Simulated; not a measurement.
Input

```
crystal:
  lattice:
    - [1.794473128, 1.0360395435, 9.223412]
    - [-1.794473128, 1.0360395435, 9.223412]
    - [0.0, -2.072079087, 9.223412]
  atoms:
    - { symbol: Cr, position: [0.0, 0.0, 0.0] }
    - { symbol: Tl, position: [0.5, 0.5, 0.5] }
    - { symbol: Se, position: [0.38463233, 0.38463233, 0.38463233] }
    - { symbol: Se, position: [0.61536767, 0.61536767, 0.61536767] }
basis:
  ecutwfc: 420
kpoints:
  mp_grid: { grid: [12, 12, 12] }
hamiltonian:
  xc: pbe
scf:
  occupations: { method: gaussian, width: 0.1 }
  lower_state_search: "off"
output:
  forces: true
  stress: true
  eigenvalues: true
  write_density: true
  write_potential: true
  elf: true
  volumetric_format: npy
relax:
  adjacent_minimum: "off"
  f_tol: 0.01
  max_steps: 60
  cell: { stress_tol: 0.05 }
```

Launched as:

```sh
dft run input.yaml --threads 1 --pin off --max-ram 2560MiB --backend cpu --events-out ev --progress --plain --runs-dir out
```

Below, planes, directions and counts refer to the conventional cell (a = 3.33 Å, b = 3.33 Å, c = 28.81 Å, α = 90.00°, β = 90.00°, γ = 120.00°).

The fields are those of the run's last geometry, not of the input's.

Space group R-3m; a cell that goes back to a database of computed crystals (as listed there, or changed since), not necessarily the ambient phase; computed without spin polarisation.

These are results of an electronic-structure code, DFT PBE, scalar-relativistic, plane waves, PAW, not measurements.

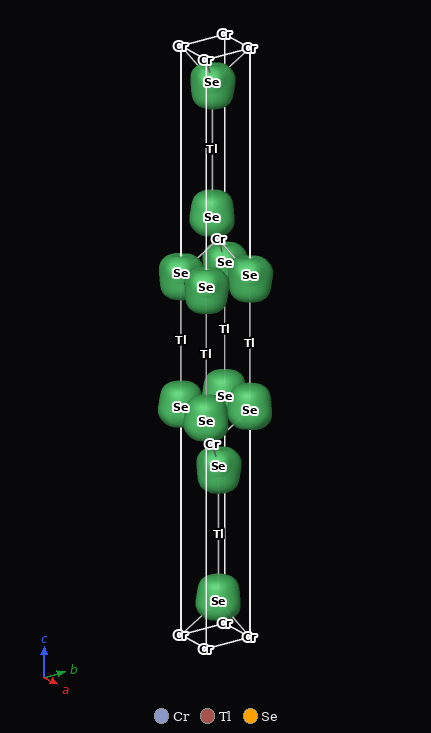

TlCrSe₂. Isosurface of the electron localisation function at 0.7 (green), seen slightly off an axis. Core shells and regions of very low density are left out. Sticks mark near contacts.

In a PAW calculation such maps are meaningful between the atoms, not at the nuclei.

Question: Identify the bonds, lone pairs and shells in this picture.

Answer: The ELF exceeds this value in six regions wrapped around Se (the valence shell of each), counted in one cell of 12 atoms. Regions shared between cells count once. Profiles from the grid: Cr–Se (2.45 Å): the ELF is about 0.55 at the midpoint. Tl–Se (3.28 Å): the ELF is about 0.15 at the midpoint.

Question: Metal or insulator at this level of theory?

Answer: It has no gap at the Fermi level in this calculation; for some compounds with open d or f shells that is a failure of the functional, or of the magnetic order tried, and not a property.

Run time: the PBE cell relaxation behind this (4 atoms in its input) took 5.1 min of wall time on one thread of Arm Neoverse V2, with a peak memory of 0.76 GiB. The host was shared, and the program was a development build.
